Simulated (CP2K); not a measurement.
## Energy of RbCl along an even scaling of the cell

System: RbCl (Fm-3m, 2 atoms in the cell).
Method: Kohn-Sham DFT of a periodic cell, PBEsol, GTH-PBE with UZH-TZVP basis, no spin polarisation (CP2K 2026.2).

The 6 runs differ only in the geometry, by an even scaling of the cell at fixed fractional positions. The structure derives from an entry of the Crystallography Open Database.

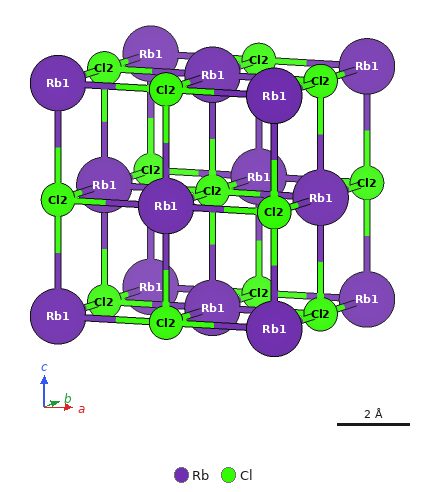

Figure 1. The structure of run 4 (ball-and-stick view of the cell 4 times as large as that of the calculation, set on its symmetry axes, seen slightly off an axis; atoms are numbered from 1 in the order of the input).

### Input of run 4
```
&GLOBAL
  PROJECT rbcl_eos
  RUN_TYPE ENERGY_FORCE
  PRINT_LEVEL LOW
&END GLOBAL
&FORCE_EVAL
  METHOD QS
  STRESS_TENSOR ANALYTICAL
  &DFT
    BASIS_SET_FILE_NAME BASIS_MOLOPT_UZH
    POTENTIAL_FILE_NAME POTENTIAL_UZH
    WFN_RESTART_FILE_NAME previous-RESTART.kp
    &MGRID
      CUTOFF 450
      REL_CUTOFF 60
      NGRIDS 4
    &END MGRID
    &QS
      METHOD GPW
      EPS_DEFAULT 1.0E-10
    &END QS
    &KPOINTS
      SCHEME MONKHORST-PACK 7 7 7
      GAMMA_CENTERED T
      SYMMETRY T
      SYMMETRY_BACKEND SPGLIB
    &END KPOINTS
    &SCF
      SCF_GUESS RESTART
      EPS_SCF 1.0E-6
      MAX_SCF 100
      ADDED_MOS 10
      CHOLESKY OFF
      EPS_EIGVAL 1.0E-7
      &DIAGONALIZATION ON
        ALGORITHM STANDARD
      &END DIAGONALIZATION
      &MIXING ON
        METHOD BROYDEN_MIXING
        ALPHA 0.4
        BETA 1.5
        NBUFFER 8
      &END MIXING
      &SMEAR ON
        METHOD FERMI_DIRAC
        ELECTRONIC_TEMPERATURE [K] 580.226
      &END SMEAR
    &END SCF
    &XC
      &XC_FUNCTIONAL
        &GGA_X_PBE_SOL
        &END GGA_X_PBE_SOL
        &GGA_C_PBE_SOL
        &END GGA_C_PBE_SOL
      &END XC_FUNCTIONAL
    &END XC
    &PRINT
      &KPOINTS ON
      &END KPOINTS
      &MULLIKEN ON
      &END MULLIKEN
      &MO ON
        ENERGIES T
        OCCUPATION_NUMBERS T
        &EACH
          QS_SCF 0
        &END EACH
        ADD_LAST NUMERIC
      &END MO
    &END PRINT
  &END DFT
  &SUBSYS
    &CELL
      A 4.6607992439 0.0000000000 0.0000000000
      B 2.3303996219 4.0363705471 0.0000000000
      C 2.3303996219 1.3454568491 3.8055266471
      PERIODIC XYZ
    &END CELL
    &COORD
      SCALED
      Rb  0.0000000000 0.0000000000 0.0000000000
      Cl  0.5000000000 0.5000000000 0.5000000000
    &END COORD
    &KIND Rb
      BASIS_SET TZVP-MOLOPT-PBE-GTH-q9
      POTENTIAL GTH-PBE-q9
    &END KIND
    &KIND Cl
      BASIS_SET TZVP-MOLOPT-PBE-GTH-q7
      POTENTIAL GTH-PBE-q7
    &END KIND
    &PRINT
      &ATOMIC_COORDINATES ON
      &END ATOMIC_COORDINATES
      &CELL ON
      &END CELL
      &SYMMETRY ON
      &END SYMMETRY
    &END PRINT
  &END SUBSYS
  &PRINT
    &FORCES ON
    &END FORCES
    &STRESS_TENSOR ON
    &END STRESS_TENSOR
  &END PRINT
&END FORCE_EVAL
```

Command:
```bash
OMP_NUM_THREADS=1 cp2k.psmp -i rbcl_eos.inp -o rbcl_eos.out
```

Lattice vectors (Å) and fractional positions of run 4:
```
   4.660799    0.000000    0.000000
   2.330400    4.036371    0.000000
   2.330400    1.345457    3.805527
Rb  0.000000  0.000000  0.000000
Cl  0.500000  0.500000  0.500000
```

Run 3 differs from it as follows:
```diff
-      A 4.6607992439 0.0000000000 0.0000000000
-      B 2.3303996219 4.0363705471 0.0000000000
-      C 2.3303996219 1.3454568491 3.8055266471
+      A 4.5990595340 0.0000000000 0.0000000000
+      B 2.2995297670 3.9829023899 0.0000000000
+      C 2.2995297670 1.3276341300 3.7551163850
```

### Results, with one run withheld

```csv
run,volume per atom (Å³),"free energy per atom, from the lowest run given (meV)",pressure (GPa),gap on the mesh (eV)
1,32.989,11.81,1.55,5.04
2,33.690,6.11,1.07,4.97
3,34.392,?,?,?
4,35.796,0.00,−0.07,4.79
5,36.498,0.96,−0.37,4.73
6,37.200,3.14,−0.63,4.68
```

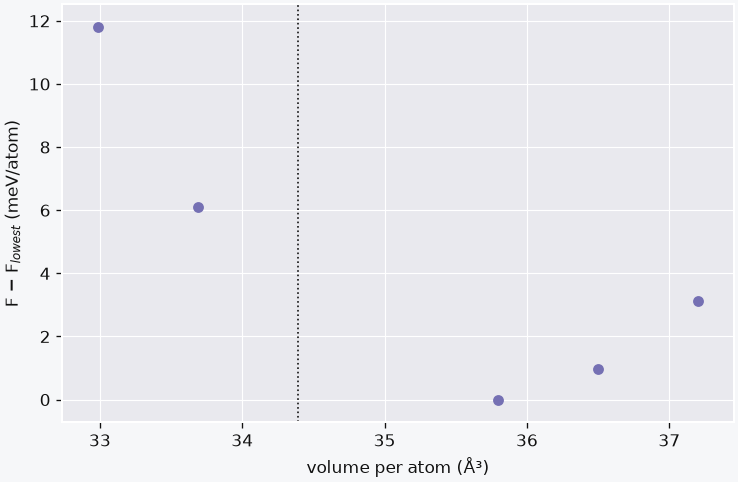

Figure 2. Free energy per atom of the runs given; the dotted line marks run 3.

What should run 3 give?

A cubic polynomial in V^(−2/3) (the Birch–Murnaghan form), fitted to the 5 runs given, misses them by under 0.01 meV per atom. With x = V^(−2/3) − 0.09316 Å⁻², it reads F = 0.30008 + 804.15 x + 4.8781e+05 x² + 3.0777e+06 x³ (meV per atom). At run 3 it gives 2.38 meV per atom, and the run itself gives 2.39. The slope of the fit gives a pressure −dF/dV of 0.64 GPa there, and the run prints 0.64 GPa. The fit has its minimum at 35.644 Å³ per atom, where V d²F/dV² gives 16.4 GPa: the bulk modulus at this level, since symmetry fixes the shape and the positions. The gap on the mesh goes, without turning, from 5.04 eV in run 1 to 4.68 eV in run 6; run 3 has 4.91 eV. These are gaps of this functional on this mesh, which can miss the band edges; they aren't the measured gap.

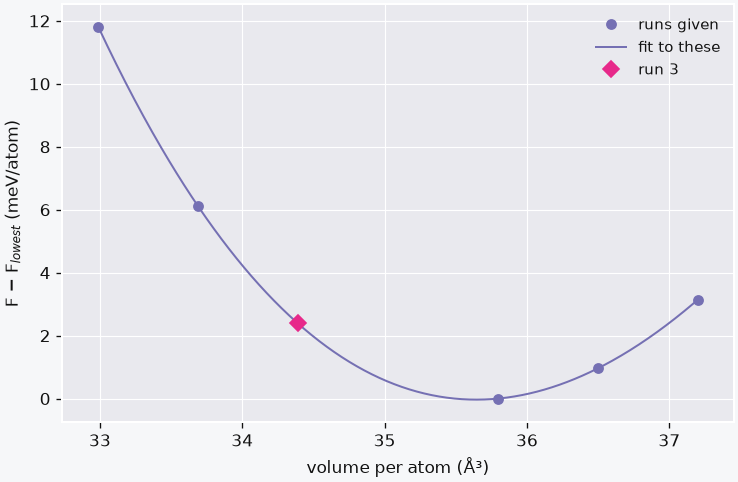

Figure 3. The fit and the withheld run.

### Some lines of the output (run 3)
```
[...]
 MO| Band gap:            0.294774 a.u.          8.021197 eV
 MO| Band gap:            0.283498 a.u.          7.714360 eV
 MO| Band gap:            0.253944 a.u.          6.910178 eV
 MO| Band gap:            0.233399 a.u.          6.351111 eV
 MO| Band gap:            0.244123 a.u.          6.642919 eV
 MO| Band gap:            0.278512 a.u.          7.578705 eV
 MO| Band gap:            0.300120 a.u.          8.166672 eV
 MO| Band gap:            0.268583 a.u.          7.308512 eV
 MO| Band gap:            0.265668 a.u.          7.229195 eV
 MO| Band gap:            0.257697 a.u.          7.012304 eV
 MO| Band gap:            0.286111 a.u.          7.785486 eV
 MO| Band gap:            0.291098 a.u.          7.921176 eV
 MO| Band gap:            0.289167 a.u.          7.868634 eV
 MO| Band gap:            0.249901 a.u.          6.800150 eV
```

Time and hardware: 6 timed runs behind this (PBEsol single point; inputs of 2 atoms) needed 35 to 40 s of wall time each (median 38 s), on one thread of Arm Neoverse V1. The hosts were shared with other jobs.
